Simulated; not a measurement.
BaTiO3: band-structure calculation (part 2 of 2)

The same run, continued: BaTiO3 (5 atoms in the cell); DFT, r2SCAN, PAW with the program's default frozen-core files, scalar-relativistic, no spin polarisation; cutoff 500 eV, 6×6×6 k-mesh, Fermi–Dirac smearing of 0.01 eV. The structure derives from a Materials Project entry. It belongs to a series of runs on one base structure; here: PAW files in place of LAPW.

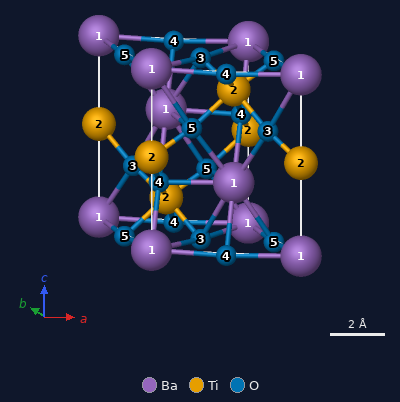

**Figure 1.** The structure (ball-and-stick view of the cell 3 times as large as that of the calculation, set on its symmetry axes, seen slightly off an axis; atoms are numbered from 1 in the order of the input).

**File dos.tsv, continued**
```
1.000000	0.000000e0	4.000000e1
1.200000	0.000000e0	4.000000e1
1.400000	1.703915e-1	4.000067e1
1.600000	1.301018e0	4.012832e1
1.800000	2.494850e0	4.054752e1
2.000000	2.300012e0	4.102058e1
2.200000	2.685685e0	4.150898e1
2.400000	3.959598e0	4.211692e1
2.600000	6.268039e0	4.316120e1
2.800000	5.940294e0	4.450207e1
3.000000	3.664716e0	4.544099e1
3.200000	1.175308e0	4.592771e1
3.400000	4.154154e-1	4.601822e1
3.600000	9.539369e-1	4.615980e1
3.800000	1.360324e0	4.638755e1
4.000000	1.832850e0	4.672190e1
4.200000	1.687383e0	4.707739e1
4.400000	1.471162e0	4.739613e1
4.600000	1.214638e0	4.766558e1
4.800000	9.371292e-1	4.787181e1
5.000000	1.082781e0	4.806857e1
5.200000	1.346623e0	4.831296e1
5.400000	1.335838e0	4.859021e1
5.600000	1.417108e0	4.884201e1
5.800000	1.274619e0	4.914290e1
6.000000	1.427338e0	4.939224e1
6.200000	1.562287e0	4.971388e1
6.400000	5.806044e-1	4.992768e1
6.600000	1.399515e-1	4.999423e1
6.800000	1.014686e-4	5.000000e1
7.000000	0.000000e0	5.000000e1
7.200000	0.000000e0	5.000000e1
7.400000	0.000000e0	5.000000e1
7.600000	0.000000e0	5.000000e1
7.800000	0.000000e0	5.000000e1
8.000000	0.000000e0	5.000000e1
```

**File populations.tsv**
```
# site	symbol	l	j	q
# orbitals = lowdin
# n_electrons = 40.000000
# spilling = 0.008454
0	Ba	0_5S	-	1.928688
0	Ba	0_6S	-	0.338371
0	Ba	1_5P	-	5.952147
1	Ti	0_3S	-	1.911737
1	Ti	0_4S	-	0.481104
1	Ti	1_3P	-	5.984335
1	Ti	2_3D	-	2.329823
2	O	0_2S	-	1.804816
2	O	1_2P	-	5.107066
3	O	0_2S	-	1.804816
3	O	1_2P	-	5.107066
4	O	0_2S	-	1.804816
4	O	1_2P	-	5.107066
```

**File rho_z.tsv**
```
# z_ang	rho[e/angstrom^3]
# format = dft-planar-average/11
# lattice	2.848256121	1.644441438	2.335560333
# lattice	-2.848256121	1.644441438	2.335560333
# lattice	0.000000000	-3.288882877	2.335560333
# sites	5
# site	56	0.000000000	0.000000000	0.001023256
# site	22	0.000000000	0.000000000	3.596793578
# site	8	-1.397828175	0.807036473	4.572133196
# site	8	0.000000000	-1.614072946	4.572133196
# site	8	1.397828175	0.807036473	4.572133196
0.000000	7.230314e-1
0.134460	6.668517e-1
0.268920	5.787073e-1
0.403381	4.826705e-1
0.537841	3.952630e-1
0.672301	3.192036e-1
0.806761	2.561058e-1
0.941221	2.154831e-1
1.075682	2.085758e-1
1.210142	2.487718e-1
1.344602	3.584028e-1
1.479062	5.672947e-1
1.613522	8.693651e-1
1.747983	1.189519e0
1.882443	1.424650e0
2.016903	1.506772e0
2.151363	1.416805e0
2.285824	1.178583e0
2.420284	8.644762e-1
2.554744	5.709162e-1
2.689204	3.622717e-1
2.823664	2.499421e-1
2.958125	2.165426e-1
3.092585	2.373542e-1
3.227045	2.958693e-1
3.361505	3.820869e-1
3.495965	4.871971e-1
3.630426	5.958787e-1
3.764886	6.841109e-1
3.899346	7.300459e-1
```

**File v_z.tsv**
```
# z_ang	v_es[eV]	v_tot[eV]
# format = dft-planar-average/11
# xc	r2scan
# density_cutoff_ev	2000
# datasets	Ba=:simpson_from_first_knot:soft:shift=0	Ti=:simpson_from_first_knot:soft:shift=0	O=:simpson_from_first_knot:soft:shift=0
# lattice	2.848256121	1.644441438	2.335560333
# lattice	-2.848256121	1.644441438	2.335560333
# lattice	0.000000000	-3.288882877	2.335560333
# sites	5
# site	56	0.000000000	0.000000000	0.001023256
# site	22	0.000000000	0.000000000	3.596793578
# site	8	-1.397828175	0.807036473	4.572133196
# site	8	0.000000000	-1.614072946	4.572133196
# site	8	1.397828175	0.807036473	4.572133196
0.000000	9.074471e-1	-1.235147e1
0.134460	1.528647e0	-1.153600e1
0.268920	2.746542e0	-9.864519e0
0.403381	4.390376e0	-7.504821e0
0.537841	6.266468e0	-4.811487e0
0.672301	7.895525e0	-2.260510e0
0.806761	9.139934e0	-2.066714e-1
0.941221	1.016789e1	1.220768e0
1.075682	1.068683e1	1.639479e0
1.210142	1.049358e1	9.864079e-1
1.344602	9.014425e0	-1.416505e0
1.479062	6.464554e0	-5.338505e0
1.613522	3.904513e0	-9.242867e0
1.747983	1.757846e0	-1.232116e1
1.882443	3.605864e-1	-1.415798e1
2.016903	-1.459335e-2	-1.463274e1
2.151363	6.660453e-1	-1.379375e1
2.285824	2.214159e0	-1.166788e1
2.420284	4.317620e0	-8.551482e0
2.554744	6.766702e0	-4.779941e0
2.689204	8.775239e0	-1.429502e0
2.823664	9.749356e0	3.969034e-1
2.958125	1.009870e1	1.094894e0
3.092585	9.728374e0	5.629746e-1
3.227045	8.727684e0	-1.146859e0
3.361505	7.056559e0	-3.774725e0
3.495965	5.074509e0	-6.654351e0
3.630426	3.280519e0	-9.208321e0
3.764886	1.856726e0	-1.112289e1
3.899346	1.020572e0	-1.220160e1
```

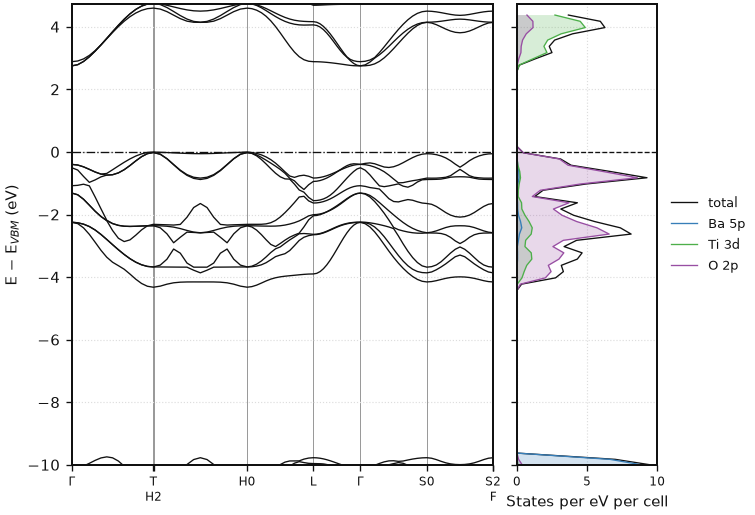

**Figure 2.** Band structure along Γ–T–H2–H0–L–Γ–S0–S2–F and density of states (projected on Löwdin-orthogonalised atomic shells), with energies from the valence-band top. There is a gap of 2.75 eV on this path, indirect, from T to Γ.

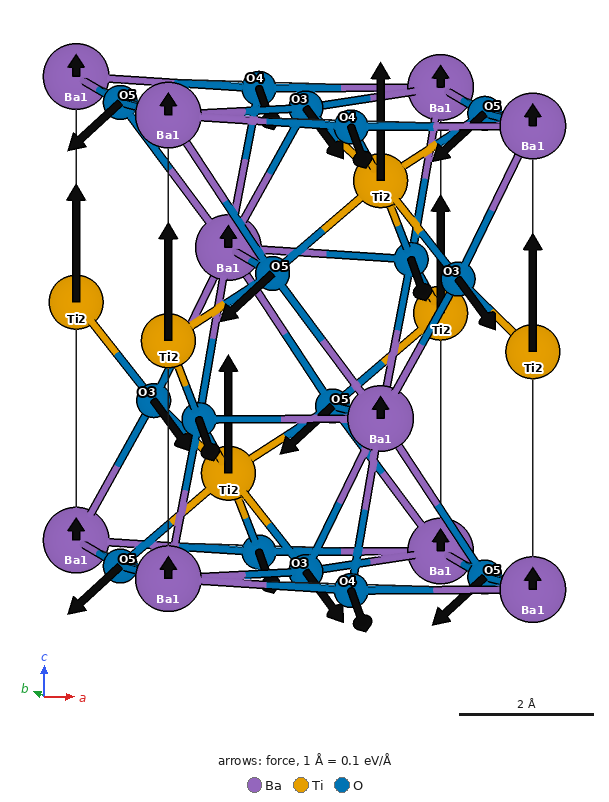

**Figure 3.** Forces on the atoms as black arrows (ball-and-stick view of the cell 3 times as large as that of the calculation, set on its symmetry axes, seen slightly off an axis; atoms are numbered from 1 in the order of the input). The largest act on Ti2 (0.18 eV/Å); all 3 O atoms (0.11 eV/Å). The geometry is not a stationary point of this energy.

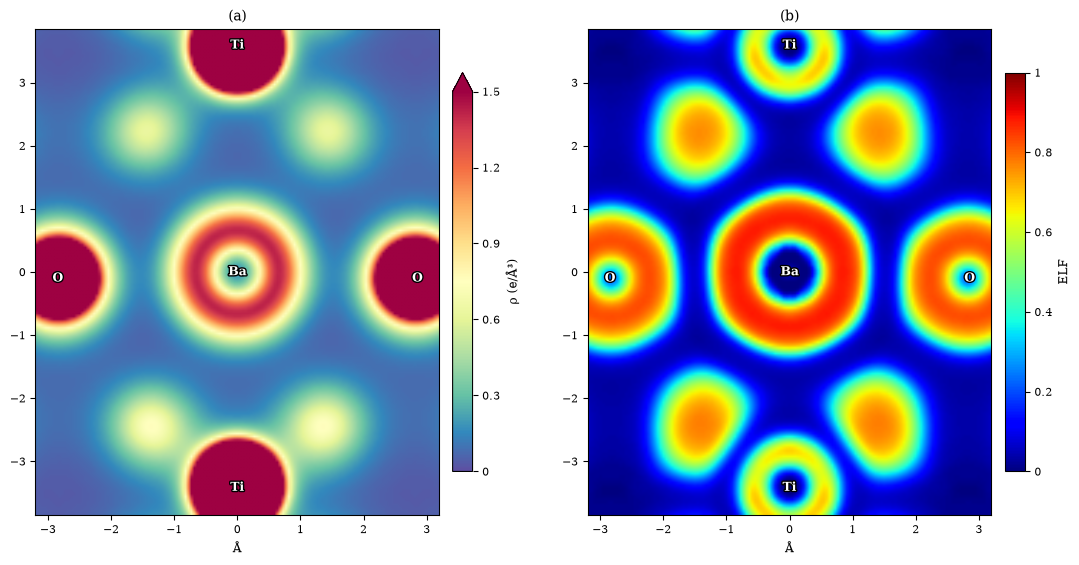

**Figure 4.** (a) valence pseudo-density; (b) electron localisation function on the (100) plane of the conventional cell. Atoms in the plane: Ba, Ti and O. Away from the nuclei the density in this plane falls to 0.03 e/Å³ at its lowest. The strong features right at Ba and Ti lie inside the PAW spheres (semicore, d or f shells) and say nothing about bonding. In a PAW calculation such maps are meaningful between the atoms, not at the nuclei.

This output came from the following input.

**Input file**
```yaml
crystal:
  lattice:
    - [2.8482561214, 1.6444414384, 2.3355603327]
    - [-2.8482561214, 1.6444414384, 2.3355603327]
    - [0.0, -3.2888828768, 2.3355603327]
  atoms:
    - { symbol: Ba, position: [0.00014604, 0.00014604, 0.00014604] }
    - { symbol: Ti, position: [0.51333771, 0.51333771, 0.51333771] }
    - { symbol: O, position: [0.48895031, 0.97971663, 0.48895031] }
    - { symbol: O, position: [0.48895031, 0.48895031, 0.97971663] }
    - { symbol: O, position: [0.97971663, 0.48895031, 0.48895031] }
kpoints:
  mp_grid: { grid: [6, 6, 6] }
  band_path:
    path:
      - [0.0, 0.0, 0.0]
      - [0.5, 0.5, 0.5]
      - [0.5028394821, 0.4971605179, 0.5]
      - [0.5, -0.4971605179, 0.4971605179]
      - [0.5, 0.0, 0.0]
      - [0.0, 0.0, 0.0]
      - [0.498580259, -0.498580259, 0.0]
      - [0.501419741, 0.0, 0.498580259]
      - [0.5, 0.0, 0.5]
    npoints: 14
scf:
  occupations: { method: fermi_dirac, width: 0.01 }
hamiltonian:
  xc: r2scan
  pseudopotentials: { kind: paw }
output:
  forces: true
  stress: true
  eigenvalues: true
  efg: { contact_densities: true }
  populations: true
  bader: true
  dos: { projected: true, de: 0.2, e_range: [-14, 8] }
  write_density: true
  write_potential: true
  elf: true
  volumetric_format: npy
```

Command:
```bash
dft run input.yaml --threads 2 --pin off --max-ram 6144MiB --backend cpu --events-out ev --progress --plain --runs-dir out
```

**Summary**

```tsv
quantity	value
outcome	converged
space group (tolerance 0.01 Å)	R3m (160)
electrons treated	40
free energy	−10183.8329 eV
Fermi energy	10.987 eV
gap on the k-point mesh	2.75 eV
pressure	−1.80 GPa
field gradient V_zz (10²¹ V/m²)	Ba 0.41, Ti 1.15, O 2.63, O 2.63, O 2.63
largest force (length of the vector)	0.180 eV/Å
hardware	2 threads of an Arm (aarch64) CPU, shared host
wall time	35 s (CPU time 68 s)
peak memory	0.53 GiB
```

**Remarks**

The program warns: the field gradients leave out spin–orbit coupling.
